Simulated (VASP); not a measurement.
# Optical-spectrum calculation of LaP (part 3 of 4)

The same run, continued: LaP (Fm-3m, 8 atoms in the cell); Kohn-Sham DFT of a periodic cell, PBE with D3, VASP PAW PBE potentials, minimal, no spin polarisation (VASP 6.6.1); cutoff 500 eV, 5×5×5 k-mesh, Gaussian smearing of 0.1 eV. The structure derives from an entry of the Crystallography Open Database.

Geometry of the input (Å; fractional positions):
```
6.0250  0.0000  0.0000
0.0000  6.0250  0.0000
0.0000  0.0000  6.0250
La 0.0000  0.0000  0.0000
La 0.0000  0.5000  0.5000
La 0.5000  0.0000  0.5000
La 0.5000  0.5000  0.0000
P  0.5000  0.0000  0.0000
P  0.0000  0.5000  0.0000
P  0.0000  0.0000  0.5000
P  0.5000  0.5000  0.5000
```

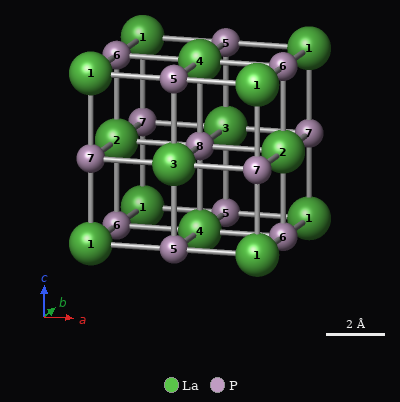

The input geometry (ball-and-stick view of the cell of the calculation, seen slightly off an axis; atoms are numbered from 1 in the order of the input).

Parts of OUTCAR, continued
```
    21.25028     0.49645     0.49645     0.49645     0.00000     0.00000     0.00000
    21.68396     0.55360     0.55360     0.55360     0.00000     0.00000     0.00000
    22.11763     0.59696     0.59696     0.59696     0.00000     0.00000     0.00000
    22.55131     0.63154     0.63154     0.63154     0.00000     0.00000     0.00000
    22.98499     0.66005     0.66005     0.66005     0.00000     0.00000     0.00000
    23.41867     0.68413     0.68413     0.68413     0.00000     0.00000     0.00000
    23.85235     0.70485     0.70485     0.70485     0.00000     0.00000     0.00000
    24.28603     0.72293     0.72293     0.72293     0.00000     0.00000     0.00000
    24.71971     0.73890     0.73890     0.73890     0.00000     0.00000     0.00000
    25.15339     0.75315     0.75315     0.75315     0.00000     0.00000     0.00000
    25.58707     0.76595     0.76595     0.76595     0.00000     0.00000     0.00000
    26.02075     0.77755     0.77755     0.77755     0.00000     0.00000     0.00000
    26.45443     0.78811     0.78811     0.78811     0.00000     0.00000     0.00000
    26.88810     0.79777     0.79777     0.79777     0.00000     0.00000     0.00000
    27.32178     0.80666     0.80666     0.80666     0.00000     0.00000     0.00000
    27.75546     0.81487     0.81487     0.81487     0.00000     0.00000     0.00000
    28.18914     0.82248     0.82248     0.82248     0.00000     0.00000     0.00000
    28.62282     0.82955     0.82955     0.82955     0.00000     0.00000     0.00000
    29.05650     0.83614     0.83614     0.83614     0.00000     0.00000     0.00000
    29.49018     0.84230     0.84230     0.84230     0.00000     0.00000     0.00000
    29.92386     0.84808     0.84808     0.84808     0.00000     0.00000     0.00000
    30.35754     0.85350     0.85350     0.85350     0.00000     0.00000     0.00000
    30.79122     0.85860     0.85860     0.85860     0.00000     0.00000     0.00000
    31.22490     0.86341     0.86341     0.86341     0.00000     0.00000     0.00000
    31.65857     0.86796     0.86796     0.86796     0.00000     0.00000     0.00000
    32.09225     0.87225     0.87225     0.87225     0.00000     0.00000     0.00000
    32.52593     0.87631     0.87631     0.87631     0.00000     0.00000     0.00000
    32.95961     0.88016     0.88016     0.88016     0.00000     0.00000     0.00000
    33.39329     0.88383     0.88383     0.88383     0.00000     0.00000     0.00000
    33.82697     0.88731     0.88731     0.88731     0.00000     0.00000     0.00000
    34.26065     0.89064     0.89064     0.89064     0.00000     0.00000     0.00000
    34.69433     0.89379     0.89379     0.89379     0.00000     0.00000     0.00000
    35.12801     0.89681     0.89681     0.89681     0.00000     0.00000     0.00000
    35.56169     0.89969     0.89969     0.89969     0.00000     0.00000     0.00000
    35.99537     0.90244     0.90244     0.90244     0.00000     0.00000     0.00000
    36.42904     0.90508     0.90508     0.90508     0.00000     0.00000     0.00000
    36.86272     0.90760     0.90760     0.90760     0.00000     0.00000     0.00000
    37.29640     0.91002     0.91002     0.91002     0.00000     0.00000     0.00000
    37.73008     0.91234     0.91234     0.91234     0.00000     0.00000     0.00000
    38.16376     0.91456     0.91456     0.91456     0.00000     0.00000     0.00000
    38.59744     0.91670     0.91670     0.91670     0.00000     0.00000     0.00000
    39.03112     0.91875     0.91875     0.91875     0.00000     0.00000     0.00000
    39.46480     0.92073     0.92073     0.92073     0.00000     0.00000     0.00000
    39.89848     0.92263     0.92263     0.92263     0.00000     0.00000     0.00000
    40.33216     0.92445     0.92445     0.92445     0.00000     0.00000     0.00000
    40.76584     0.92622     0.92622     0.92622     0.00000     0.00000     0.00000
    41.19952     0.92791     0.92791     0.92791     0.00000     0.00000     0.00000
    41.63319     0.92955     0.92955     0.92955     0.00000     0.00000     0.00000
    42.06687     0.93113     0.93113     0.93113     0.00000     0.00000     0.00000
    42.50055     0.93266     0.93266     0.93266     0.00000     0.00000     0.00000
    42.93423     0.93413     0.93413     0.93413     0.00000     0.00000     0.00000

  frequency dependent IMAGINARY DIELECTRIC FUNCTION (independent particle, no local field effects) current-current
     E(ev)      X         Y         Z        XY        YZ        ZX
  --------------------------------------------------------------------------------------------------------------
     0.00000   444.06540   444.06540   444.06540    -0.00000    -0.00000    -0.00000
     0.43368    17.49417    17.49417    17.49417    -0.00000    -0.00000    -0.00000
     0.86736     5.58964     5.58964     5.58964    -0.00000    -0.00000    -0.00000
     1.30104     5.92075     5.92075     5.92075    -0.00000    -0.00000    -0.00000
     1.73472    11.90850    11.90850    11.90850    -0.00000    -0.00000    -0.00000
     2.16840     8.31580     8.31580     8.31580     0.00000    -0.00000    -0.00000
     2.60207     6.78700     6.78700     6.78700    -0.00000    -0.00000    -0.00000
     3.03575    12.04881    12.04881    12.04881    -0.00000    -0.00000    -0.00000
     3.46943     7.71145     7.71145     7.71145    -0.00000    -0.00000     0.00000
     3.90311     9.79508     9.79508     9.79508     0.00000     0.00000    -0.00000
     4.33679     5.99429     5.99429     5.99429     0.00000     0.00000    -0.00000
     4.77047     2.79508     2.79508     2.79508    -0.00000     0.00000     0.00000
     5.20415     2.44212     2.44212     2.44212     0.00000     0.00000     0.00000
     5.63783     0.83595     0.83595     0.83595    -0.00000     0.00000     0.00000
     6.07151     0.23578     0.23578     0.23578     0.00000     0.00000     0.00000
     6.50519     0.10301     0.10301     0.10301     0.00000     0.00000    -0.00000
     6.93887     0.04765     0.04765     0.04765     0.00000     0.00000    -0.00000
     7.37254     0.02907     0.02907     0.02907    -0.00000    -0.00000    -0.00000
     7.80622     0.02289     0.02289     0.02289    -0.00000    -0.00000    -0.00000
     8.23990     0.02176     0.02176     0.02176    -0.00000    -0.00000    -0.00000
     8.67358     0.02825     0.02825     0.02825    -0.00000    -0.00000    -0.00000
     9.10726     0.06716     0.06716     0.06716    -0.00000    -0.00000     0.00000
     9.54094     0.28103     0.28103     0.28103     0.00000    -0.00000     0.00000
     9.97462     0.26065     0.26065     0.26065    -0.00000    -0.00000    -0.00000
    10.40830     0.21182     0.21182     0.21182    -0.00000    -0.00000    -0.00000
    10.84198     0.13415     0.13415     0.13415    -0.00000    -0.00000     0.00000
    11.27566     0.12404     0.12404     0.12404    -0.00000     0.00000    -0.00000
    11.70934     0.11295     0.11295     0.11295    -0.00000     0.00000     0.00000
    12.14301     0.20013     0.20013     0.20013     0.00000     0.00000     0.00000
    12.57669     0.02821     0.02821     0.02821     0.00000     0.00000     0.00000
    13.01037     0.01526     0.01526     0.01526     0.00000     0.00000     0.00000
    13.44405     0.01381     0.01381     0.01381    -0.00000    -0.00000     0.00000
    13.87773     0.01478     0.01478     0.01478    -0.00000    -0.00000     0.00000
    14.31141     0.01757     0.01757     0.01757    -0.00000    -0.00000     0.00000
    14.74509     0.02350     0.02350     0.02350    -0.00000    -0.00000     0.00000
    15.17877     0.04457     0.04457     0.04457    -0.00000    -0.00000    -0.00000
    15.61245     0.12751     0.12751     0.12751    -0.00000    -0.00000    -0.00000
    16.04613     0.21176     0.21176     0.21176    -0.00000    -0.00000     0.00000
    16.47981     0.70195     0.70195     0.70195    -0.00000    -0.00000    -0.00000
    16.91349     0.61545     0.61545     0.61545    -0.00000    -0.00000    -0.00000
    17.34716     1.14105     1.14105     1.14105     0.00000    -0.00000     0.00000
    17.78084     1.00690     1.00690     1.00690     0.00000     0.00000     0.00000
    18.21452     1.20275     1.20275     1.20275    -0.00000    -0.00000     0.00000
    18.64820     0.81107     0.81107     0.81107    -0.00000     0.00000    -0.00000
    19.08188     0.79674     0.79674     0.79674     0.00000     0.00000    -0.00000
    19.51556     0.54511     0.54511     0.54511     0.00000    -0.00000    -0.00000
    19.94924     0.17816     0.17816     0.17816    -0.00000     0.00000    -0.00000
    20.38292     0.05391     0.05391     0.05391     0.00000    -0.00000    -0.00000
    20.81660     0.01817     0.01817     0.01817     0.00000    -0.00000    -0.00000
    21.25028     0.01073     0.01073     0.01073     0.00000    -0.00000    -0.00000
    21.68396     0.00723     0.00723     0.00723     0.00000    -0.00000    -0.00000
    22.11763     0.00522     0.00522     0.00522     0.00000    -0.00000    -0.00000
    22.55131     0.00393     0.00393     0.00393     0.00000    -0.00000    -0.00000
    22.98499     0.00306     0.00306     0.00306     0.00000    -0.00000    -0.00000
    23.41867     0.00244     0.00244     0.00244     0.00000    -0.00000    -0.00000
    23.85235     0.00198     0.00198     0.00198     0.00000    -0.00000    -0.00000
    24.28603     0.00163     0.00163     0.00163     0.00000    -0.00000    -0.00000
    24.71971     0.00136     0.00136     0.00136     0.00000    -0.00000    -0.00000
    25.15339     0.00115     0.00115     0.00115     0.00000    -0.00000    -0.00000
    25.58707     0.00098     0.00098     0.00098     0.00000    -0.00000    -0.00000
    26.02075     0.00084     0.00084     0.00084     0.00000     0.00000    -0.00000
    26.45443     0.00073     0.00073     0.00073     0.00000     0.00000    -0.00000
    26.88810     0.00063     0.00063     0.00063     0.00000     0.00000    -0.00000
    27.32178     0.00055     0.00055     0.00055     0.00000     0.00000    -0.00000
    27.75546     0.00049     0.00049     0.00049     0.00000     0.00000    -0.00000
    28.18914     0.00043     0.00043     0.00043     0.00000     0.00000    -0.00000
    28.62282     0.00038     0.00038     0.00038     0.00000     0.00000    -0.00000
    29.05650     0.00034     0.00034     0.00034     0.00000     0.00000    -0.00000
    29.49018     0.00031     0.00031     0.00031     0.00000     0.00000    -0.00000
    29.92386     0.00027     0.00027     0.00027     0.00000     0.00000    -0.00000
    30.35754     0.00025     0.00025     0.00025     0.00000     0.00000    -0.00000
    30.79122     0.00022     0.00022     0.00022     0.00000     0.00000    -0.00000
    31.22490     0.00020     0.00020     0.00020     0.00000     0.00000    -0.00000
    31.65857     0.00019     0.00019     0.00019     0.00000     0.00000    -0.00000
    32.09225     0.00017     0.00017     0.00017     0.00000     0.00000    -0.00000
    32.52593     0.00017     0.00017     0.00017     0.00000     0.00000    -0.00000
    32.95961     0.00015     0.00015     0.00015     0.00000     0.00000    -0.00000
    33.39329     0.00013     0.00013     0.00013     0.00000     0.00000    -0.00000
    33.82697     0.00012     0.00012     0.00012     0.00000     0.00000    -0.00000
    34.26065     0.00011     0.00011     0.00011     0.00000     0.00000    -0.00000
    34.69433     0.00011     0.00011     0.00011     0.00000     0.00000    -0.00000
    35.12801     0.00009     0.00009     0.00009     0.00000     0.00000    -0.00000
    35.56169     0.00009     0.00009     0.00009     0.00000     0.00000    -0.00000
    35.99537     0.00008     0.00008     0.00008     0.00000     0.00000    -0.00000
    36.42904     0.00007     0.00007     0.00007     0.00000     0.00000    -0.00000
    36.86272     0.00007     0.00007     0.00007     0.00000     0.00000    -0.00000
    37.29640     0.00006     0.00006     0.00006     0.00000     0.00000    -0.00000
    37.73008     0.00006     0.00006     0.00006     0.00000     0.00000    -0.00000
    38.16376     0.00005     0.00005     0.00005     0.00000     0.00000    -0.00000
    38.59744     0.00005     0.00005     0.00005     0.00000     0.00000    -0.00000
    39.03112     0.00005     0.00005     0.00005     0.00000     0.00000    -0.00000
    39.46480     0.00004     0.00004     0.00004     0.00000     0.00000    -0.00000
    39.89848     0.00004     0.00004     0.00004     0.00000     0.00000    -0.00000
    40.33216     0.00004     0.00004     0.00004     0.00000     0.00000    -0.00000
    40.76584     0.00004     0.00004     0.00004     0.00000     0.00000    -0.00000
    41.19952     0.00003     0.00003     0.00003     0.00000     0.00000    -0.00000
    41.63319     0.00003     0.00003     0.00003     0.00000     0.00000    -0.00000
    42.06687     0.00003     0.00003     0.00003     0.00000     0.00000    -0.00000
    42.50055     0.00003     0.00003     0.00003     0.00000     0.00000    -0.00000
    42.93423     0.00003     0.00003     0.00003     0.00000     0.00000    -0.00000

  frequency dependent      REAL DIELECTRIC FUNCTION (independent particle, no local field effects) current-current
     E(ev)        X           Y           Z          XY          YZ          ZX
  --------------------------------------------------------------------------------------------------------------
     0.00000   -21.36856   -21.36856   -21.36856    -0.00000    -0.00000    -0.00000
     0.43368    -5.26216    -5.26216    -5.26216    -0.00000    -0.00000    -0.00000
     0.86736     2.01779     2.01779     2.01779    -0.00000    -0.00000    -0.00000
     1.30104     7.80106     7.80106     7.80106    -0.00000    -0.00000    -0.00000
     1.73472     6.14275     6.14275     6.14275    -0.00000    -0.00000    -0.00000
     2.16840     1.91202     1.91202     1.91202    -0.00000    -0.00000     0.00000
     2.60207     3.79552     3.79552     3.79552     0.00000     0.00000     0.00000
     3.03575     3.36469     3.36469     3.36469     0.00000     0.00000     0.00000
     3.46943    -0.03749    -0.03749    -0.03749     0.00000     0.00000     0.00000
     3.90311    -2.45185    -2.45185    -2.45185     0.00000     0.00000     0.00000
     4.33679    -5.48178    -5.48178    -5.48178     0.00000     0.00000     0.00000
     4.77047    -3.60648    -3.60648    -3.60648     0.00000     0.00000     0.00000
     5.20415    -3.99450    -3.99450    -3.99450     0.00000     0.00000     0.00000
     5.63783    -2.82067    -2.82067    -2.82067     0.00000     0.00000     0.00000
     6.07151    -1.98709    -1.98709    -1.98709     0.00000     0.00000     0.00000
     6.50519    -1.28132    -1.28132    -1.28132     0.00000     0.00000     0.00000
     6.93887    -0.78817    -0.78817    -0.78817     0.00000     0.00000     0.00000
     7.37254    -0.45474    -0.45474    -0.45474     0.00000     0.00000     0.00000
     7.80622    -0.19423    -0.19423    -0.19423     0.00000     0.00000     0.00000
     8.23990     0.01805     0.01805     0.01805     0.00000     0.00000     0.00000
     8.67358     0.20817     0.20817     0.20817     0.00000     0.00000     0.00000
     9.10726     0.41479     0.41479     0.41479     0.00000    -0.00000     0.00000
     9.54094     0.39560     0.39560     0.39560     0.00000     0.00000    -0.00000
     9.97462     0.60121     0.60121     0.60121    -0.00000    -0.00000    -0.00000
    10.40830     0.31355     0.31355     0.31355     0.00000     0.00000     0.00000
    10.84198     0.48772     0.48772     0.48772     0.00000     0.00000     0.00000
    11.27566     0.53440     0.53440     0.53440     0.00000     0.00000     0.00000
    11.70934     0.65533     0.65533     0.65533     0.00000     0.00000     0.00000
    12.14301     0.55249     0.55249     0.55249     0.00000     0.00000    -0.00000
    12.57669     0.62937     0.62937     0.62937     0.00000     0.00000     0.00000
    13.01037     0.73224     0.73224     0.73224     0.00000     0.00000     0.00000
    13.44405     0.80870     0.80870     0.80870     0.00000     0.00000     0.00000
    13.87773     0.87982     0.87982     0.87982     0.00000     0.00000     0.00000
    14.31141     0.95420     0.95420     0.95420     0.00000     0.00000     0.00000
    14.74509     1.04134     1.04134     1.04134     0.00000     0.00000     0.00000
    15.17877     1.16374     1.16374     1.16374     0.00000     0.00000     0.00000
    15.61245     1.27934     1.27934     1.27934     0.00000     0.00000     0.00000
    16.04613     1.53105     1.53105     1.53105    -0.00000    -0.00000     0.00000
    16.47981     1.39921     1.39921     1.39921    -0.00000    -0.00000    -0.00000
    16.91349     1.13951     1.13951     1.13951     0.00000    -0.00000     0.00000
    17.34716     1.34768     1.34768     1.34768     0.00000     0.00000     0.00000
    17.78084     0.94391     0.94391     0.94391     0.00000     0.00000    -0.00000
    18.21452     0.64822     0.64822     0.64822    -0.00000     0.00000    -0.00000
    18.64820     0.31508     0.31508     0.31508     0.00000    -0.00000    -0.00000
    19.08188     0.35748     0.35748     0.35748     0.00000    -0.00000    -0.00000
    19.51556     0.00572     0.00572     0.00572    -0.00000     0.00000     0.00000
    19.94924     0.10324     0.10324     0.10324    -0.00000     0.00000    -0.00000
    20.38292     0.27708     0.27708     0.27708     0.00000     0.00000     0.00000
    20.81660     0.41823     0.41823     0.41823     0.00000     0.00000     0.00000
    21.25028     0.50017     0.50017     0.50017     0.00000     0.00000     0.00000
    21.68396     0.55719     0.55719     0.55719     0.00000     0.00000     0.00000
    22.11763     0.60042     0.60042     0.60042     0.00000     0.00000     0.00000
    22.55131     0.63487     0.63487     0.63487     0.00000     0.00000     0.00000
    22.98499     0.66326     0.66326     0.66326     0.00000     0.00000     0.00000
    23.41867     0.68723     0.68723     0.68723     0.00000     0.00000     0.00000
    23.85235     0.70783     0.70783     0.70783     0.00000     0.00000     0.00000
    24.28603     0.72581     0.72581     0.72581     0.00000     0.00000     0.00000
    24.71971     0.74169     0.74169     0.74169     0.00000     0.00000     0.00000
    25.15339     0.75584     0.75584     0.75584     0.00000     0.00000     0.00000
    25.58707     0.76855     0.76855     0.76855     0.00000     0.00000     0.00000
    26.02075     0.78006     0.78006     0.78006     0.00000     0.00000     0.00000
    26.45443     0.79054     0.79054     0.79054     0.00000     0.00000     0.00000
    26.88810     0.80013     0.80013     0.80013     0.00000     0.00000     0.00000
    27.32178     0.80895     0.80895     0.80895     0.00000     0.00000     0.00000
    27.75546     0.81709     0.81709     0.81709     0.00000     0.00000     0.00000
    28.18914     0.82463     0.82463     0.82463     0.00000     0.00000     0.00000
    28.62282     0.83163     0.83163     0.83163     0.00000     0.00000     0.00000
    29.05650     0.83816     0.83816     0.83816     0.00000     0.00000     0.00000
    29.49018     0.84427     0.84427     0.84427     0.00000     0.00000     0.00000
    29.92386     0.84998     0.84998     0.84998     0.00000     0.00000     0.00000
    30.35754     0.85535     0.85535     0.85535     0.00000     0.00000     0.00000
    30.79122     0.86040     0.86040     0.86040     0.00000     0.00000     0.00000
    31.22490     0.86516     0.86516     0.86516     0.00000     0.00000     0.00000
    31.65857     0.86966     0.86966     0.86966     0.00000     0.00000     0.00000
    32.09225     0.87391     0.87391     0.87391     0.00000     0.00000     0.00000
    32.52593     0.87793     0.87793     0.87793     0.00000     0.00000     0.00000
    32.95961     0.88174     0.88174     0.88174     0.00000     0.00000     0.00000
    33.39329     0.88537     0.88537     0.88537     0.00000     0.00000     0.00000
    33.82697     0.88881     0.88881     0.88881     0.00000     0.00000     0.00000
    34.26065     0.89209     0.89209     0.89209     0.00000     0.00000     0.00000
    34.69433     0.89521     0.89521     0.89521     0.00000     0.00000     0.00000
```

The VASP run behind this (8 atoms in its input) took 3.1 min (wall time) on one MPI rank of Intel Xeon Platinum 8259CL (Skylake/Cascade Lake). The host was shared, so the time is rough.
